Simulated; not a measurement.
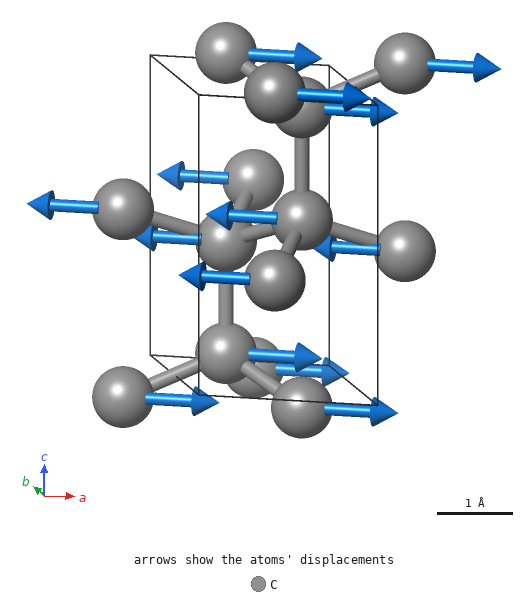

The lowest optical mode of a crystal of C, space group P6₃/mmc (No. 194), at the zone centre. The blue arrows give the relative displacements of the atoms. A ball-and-stick model of the cell of the calculation, seen slightly off an axis.

Level of theory: DFT PBEsol, scalar-relativistic, plane waves, PAW. (plane-wave cutoff 420 eV; k-point mesh 12 × 12 × 6; occupations fixed; no spin polarisation)

Frequencies are those without the non-analytic (LO–TO) term.

Question: Is the structure stable against all modes at this point?

Answer: Yes: this softest mode has a real frequency, and so have all others here. That speaks for this wave vector alone: the rest of the zone isn't judged here. This is the E₂u mode (doubly degenerate; one member of the set is drawn) at 64.9 meV, the lowest optical level, silent by symmetry (neither infrared- nor Raman-active). All motion is along a; atoms of one kind move against one another, with no net shift of their sublattice; the C–C bond lengths don't change to first order, so for these it is a bending, tilting or sliding motion.

Run time: the PBEsol phonon run behind this took 5.1 min of wall time on one thread of Arm Neoverse V2, with a peak memory of 1.4 GiB. The command was `dft run input.yaml --threads 1 --pin off --max-ram 4096MiB --backend cpu --events-out ev --progress --plain --runs-dir out`. The host was shared, so the time is rough. The program was a development build.
